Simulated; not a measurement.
## SnO: a changed input and its effect

System: SnO (P4/nmm, 4 atoms in the cell).
Method of run 1: DFT PBEsol, scalar-relativistic, plane waves, PAW, no spin polarisation.

The structure derives from a Materials Project entry. Text and figures count atoms from 1; the logs count them from 0 in places.

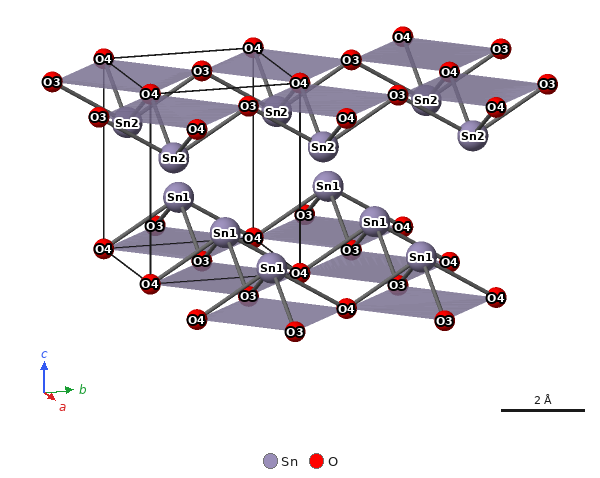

Figure 1. The structure (polyhedral view of the cell of the calculation, repeated 2 × 2 × 1, seen slightly off an axis; polyhedra are completed across the faces of the cell; atoms are numbered from 1 in the order of the input).

### Input file, run 1
```yaml
crystal:
  lattice:
    - [3.8052939757, 0.0, 0.0]
    - [0.0, 3.8052939757, 0.0]
    - [0.0, 0.0, 4.7534316395]
  atoms:
    - { symbol: Sn, position: [0.0, 0.5, 0.2423994218] }
    - { symbol: Sn, position: [0.5, 0.0, 0.7576005782] }
    - { symbol: O, position: [0.5, 0.5, 0.0] }
    - { symbol: O, position: [0.0, 0.0, 0.0] }
basis:
  ecutwfc: 420
kpoints:
  mp_grid: { grid: [14, 14, 12] }
hamiltonian:
  xc: pbesol
scf:
  occupations: { method: gaussian, width: 0.1 }
output:
  forces: true
  stress: true
  eigenvalues: true
```

Launched with:
```bash
dft run input.yaml --threads 1 --pin off --max-ram 2560MiB --backend cpu --events-out ev --progress --plain --runs-dir out
```

Hardware: 1 thread of Arm Neoverse V2, 24 GiB of memory available, shared host.

### Output, shortened to warnings, some set-up lines, iterations and results (run 1)
```
Basis set: ecut = 420 eV, 1335 PW (Γ), exchange–correlation on 54×54×64 points (8 copies of the dense FFT grid, shifted against one another)
Symmetry: 16 space group operations
k-points: 252 of 2352
Initial density: superposition of atomic densities (neutral atoms: chi_scale 0, normalization atom), corrected by the library's trained network
[...]
SCF iter   1: F=—  HF=-13021.447686 eV  |F-HF|=—  |Δ(HF+E_count)|=         —  Δρ=1.40e-2  dr2=1.12e-1  ethr=1.77e-3  ⟨swp⟩=5.8  Hψ=27265  notcnv=0
SCF iter   2: F=—  HF=-13021.421231 eV  |F-HF|=—  |Δ(HF+E_count)|=   2.65e-2  Δρ=2.40e-3  dr2=2.53e-3  ethr=2.80e-4  ⟨swp⟩=2.0  Hψ=10713  notcnv=0
SCF iter   3: F=—  HF=-13021.420913 eV  |F-HF|=—  |Δ(HF+E_count)|=   3.18e-4  Δρ=1.05e-3  dr2=5.91e-4  ethr=6.33e-6  ⟨swp⟩=3.0  Hψ=11280  notcnv=0
SCF iter   4: F=—  HF=-13021.420936 eV  |F-HF|=—  |Δ(HF+E_count)|=   2.34e-5  Δρ=2.50e-4  dr2=5.10e-5  ethr=1.48e-6  ⟨swp⟩=2.0  Hψ=11059  notcnv=0
SCF iter   5: F=—  HF=-13021.420909 eV  |F-HF|=—  |Δ(HF+E_count)|=   2.76e-5  Δρ=5.20e-5  dr2=2.69e-6  ethr=1.28e-7  ⟨swp⟩=2.8  Hψ=11104  notcnv=0
SCF iter   6: F=-13021.420910 eV  HF=-13021.420910 eV  |F-HF|=2.17e-8  |Δ(HF+E_count)|=   1.72e-6  Δρ=1.18e-5  dr2=9.27e-8  ethr=2.50e-10  ⟨swp⟩=3.9  Hψ=25901  notcnv=0
SCF 1 converged in 6 iterations: F = -13021.420910 eV  dr2 = 9.27e-8
SCF converged after 6 iterations
Free energy (F): -13021.420910 eV
Harris-Foulkes:  -13021.420910 eV  (|F-HF|=2.17e-8)
Internal energy: -13021.420112 eV  (E = F + TS)
E sigma→0 (E₀):  -13021.420511 eV
Entropy (-TS):   -0.000798 eV (-0.199 meV/atom)
Fermi energy:    10.132759 eV
--- Per-component energies (eV) ---
  E_band       = -179.554926
  E_kinetic    = 723.746810
  E_local      = -2594.292813  (includes V_loc(G=0)·N_el)
  E_nonlocal   = 36.354914
  E_hartree    = 1408.276264
  E_xc         = -904.381858
  E_vxc        = -380.999746  (∫ρ·V_xc dr)
  E_paw        = -8435.145069  (= ΣΔE_a)
  E_vpaw       = -780.918061  (= ΣTr[D̂ρ^β])
  E_aug_tail   = 0.004790  (compensation charges beyond the density's cutoff)
  E_ewald      = -3256.623407
  E_core_change = 0.640255  (= ΣΔE_core)
  E_smearing   = -0.000798  (= −TS)
  E_closure    = -0.000000  (closes the sum)
  Σ components = -13021.420910   (vs F -13021.420910, Δ=0.00e0)
--- Forces (eV/Å), atoms counted from 1 ---
  atom   1  Sn     0.00000000     0.00000000     0.00088264
  atom   2  Sn    -0.00000000     0.00000000    -0.00088264
  atom   3  O     -0.00000000     0.00000000     0.00000000
  atom   4  O      0.00000000     0.00000000    -0.00000000
  max |Σ_I F_I| component: 3.47e-18 eV/Å
--- Stress (GPa, compression-positive) ---
        0.012859       0.000000      -0.000000
        0.000000       0.012859      -0.000000
       -0.000000      -0.000000      -0.020441
  P = ⅓ Tr σ = 0.0018 GPa (0.018 kbar)
```

The input of run 2 differs as follows (lines with − go, lines with + come):
```diff
-    - [0.0, 0.0, 4.7534316395]
+    - [0.3802745312, 0.0, 4.7534316395]
-    - { symbol: Sn, position: [0.0, 0.5, 0.2423994218] }
-    - { symbol: Sn, position: [0.5, 0.0, 0.7576005782] }
-    - { symbol: O, position: [0.5, 0.5, 0.0] }
-    - { symbol: O, position: [0.0, 0.0, 0.0] }
+    - { symbol: Sn, position: [-0.0190200018, 0.5, 0.2419643718] }
+    - { symbol: Sn, position: [0.5190200018, 0.0, 0.7580356282] }
+    - { symbol: O, position: [0.5032149538, 0.5, 0.0004041384] }
+    - { symbol: O, position: [-0.0032149538, 0.0, -0.0004041384] }
+  dispersion: d3bj
```

How does run 2 compare with run 1?

The total energies belong to different models, so their difference says nothing on which is more stable or more accurate. The pressure goes from 0.00 to −1.71 GPa. The SCF takes 7 iterations against 6. The irreducible k-points go from 252 to 688. The plane waves at Γ go from 1335 to 1343. On the same kind of shared host run 2 took about 2.7 times as long.

### Output, shortened to warnings, some set-up lines, iterations and results (run 2)
```
Basis set: ecut = 420 eV, 1343 PW (Γ), exchange–correlation on 54×54×64 points (8 copies of the dense FFT grid, shifted against one another)
Symmetry: 4 space group operations
k-points: 688 of 2352
Initial density: superposition of atomic densities (neutral atoms: chi_scale 0, normalization atom), corrected by the library's trained network
[...]
SCF iter   1: F=—  HF=-13022.286717 eV  |F-HF|=—  |Δ(HF+E_count)|=         —  Δρ=1.39e-2  dr2=1.11e-1  ethr=1.77e-3  ⟨swp⟩=5.9  Hψ=74887  notcnv=0
SCF iter   2: F=—  HF=-13022.260526 eV  |F-HF|=—  |Δ(HF+E_count)|=   2.62e-2  Δρ=2.45e-3  dr2=2.95e-3  ethr=2.77e-4  ⟨swp⟩=2.0  Hψ=29305  notcnv=0
SCF iter   3: F=—  HF=-13022.260204 eV  |F-HF|=—  |Δ(HF+E_count)|=   3.23e-4  Δρ=1.21e-3  dr2=1.00e-3  ethr=7.39e-6  ⟨swp⟩=2.5  Hψ=28101  notcnv=0
SCF iter   4: F=—  HF=-13022.260116 eV  |F-HF|=—  |Δ(HF+E_count)|=   8.80e-5  Δρ=3.01e-4  dr2=1.15e-4  ethr=2.51e-6  ⟨swp⟩=2.5  Hψ=30003  notcnv=0
SCF iter   5: F=—  HF=-13022.260120 eV  |F-HF|=—  |Δ(HF+E_count)|=   4.18e-6  Δρ=1.01e-4  dr2=1.08e-5  ethr=2.88e-7  ⟨swp⟩=3.0  Hψ=30300  notcnv=0
SCF iter   6: F=—  HF=-13022.260084 eV  |F-HF|=—  |Δ(HF+E_count)|=   3.58e-5  Δρ=2.93e-5  dr2=6.30e-7  ethr=2.69e-8  ⟨swp⟩=2.1  Hψ=21532  notcnv=0
SCF iter   7: F=-13022.260084 eV  HF=-13022.260084 eV  |F-HF|=1.02e-9  |Δ(HF+E_count)|=   4.51e-7  Δρ=6.24e-6  dr2=3.11e-8  ethr=2.50e-10  ⟨swp⟩=6.7  Hψ=76516  notcnv=0
SCF 1 converged in 7 iterations: F = -13022.260084 eV  dr2 = 3.11e-8
SCF converged after 7 iterations
Free energy (F): -13022.260084 eV
Harris-Foulkes:  -13022.260084 eV  (|F-HF|=1.02e-9)
Internal energy: -13022.259085 eV  (E = F + TS)
E sigma→0 (E₀):  -13022.259585 eV
Entropy (-TS):   -0.000999 eV (-0.250 meV/atom)
Fermi energy:    10.152968 eV
--- Per-component energies (eV) ---
  E_band       = -179.547505
  E_kinetic    = 723.987167
  E_local      = -2603.194240  (includes V_loc(G=0)·N_el)
  E_nonlocal   = 36.379616
  E_hartree    = 1412.676551
  E_xc         = -904.461014
  E_vxc        = -381.105666  (∫ρ·V_xc dr)
  E_paw        = -8435.182655  (= ΣΔE_a)
  E_vpaw       = -780.969610  (= ΣTr[D̂ρ^β])
  E_aug_tail   = 0.004807  (compensation charges beyond the density's cutoff)
  E_ewald      = -3252.231160
  E_disp       = -0.878411  (pairwise vdW)
  E_core_change = 0.640255  (= ΣΔE_core)
  E_smearing   = -0.000999  (= −TS)
  E_closure    = 0.000000  (closes the sum)
  Σ components = -13022.260084   (vs F -13022.260084, Δ=0.00e0)
--- Forces (eV/Å), atoms counted from 1 ---
  atom   1  Sn    -0.00191347     0.00000000     0.00439270
  atom   2  Sn     0.00191347    -0.00000000    -0.00439270
  atom   3  O     -0.00062656     0.00000000     0.00002494
  atom   4  O      0.00062656    -0.00000000    -0.00002494
  max |Σ_I F_I| component: 0.00e0 eV/Å
--- Stress (GPa, compression-positive) ---
       -1.841327       0.000000      -2.244445
        0.000000      -1.717337       0.000000
       -2.244436       0.000000      -1.559146
  P = ⅓ Tr σ = -1.7059 GPa (-17.059 kbar)
```

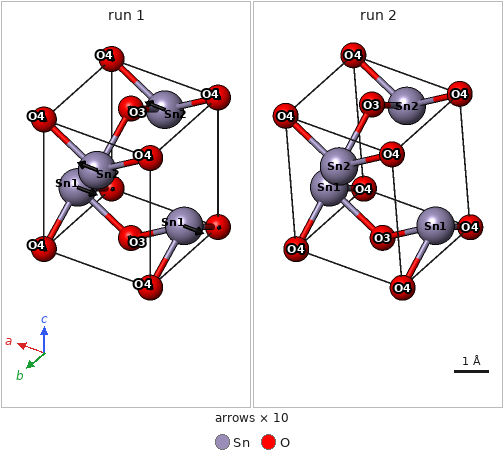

Figure 2. The two input geometries at one scale (ball-and-stick view of the cell of the calculation, seen at an oblique angle). The black arrows on the first give the shifts of the atoms relative to the cell, with their mean removed, magnified 10 times. The largest moves relative to the cell, 0.073 Å, are those of Sn1 and Sn2. By element the largest moves are Sn 0.073 Å, O 0.013 Å. (The mean shift of all atoms is removed.) The drawn cell changes at constant volume: a = b stay at 3.805 Å, c 4.753 → 4.769 Å (+0.3 %), β 90.0° → 85.4°. Among the contacts that change: Sn1–O3 2.224 → 2.216 Å.

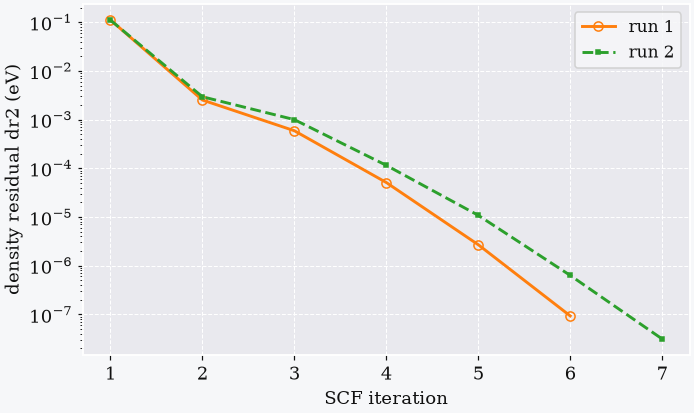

Figure 3. Convergence of the two runs: density residual dr2 against the SCF iteration. Run 1 takes 6 iterations in all, and run 2 takes 7.

### The two runs side by side

| quantity | run 1 | run 2 |
| --- | --- | --- |
| outcome | converged | converged |
| free energy per atom (eV) | −3255.3552 | −3255.5650 |
| gap on the mesh (eV) | 0.00 | 0.00 |
| pressure (GPa) | 0.00 | −1.71 |
| largest force (eV/Å) | 0.001 | 0.005 |
| SCF iterations | 6 | 7 |
| irreducible k-points | 252 | 688 |
| plane waves at Γ | 1335 | 1343 |
| wall time (shared host) | 17 s | 47 s |
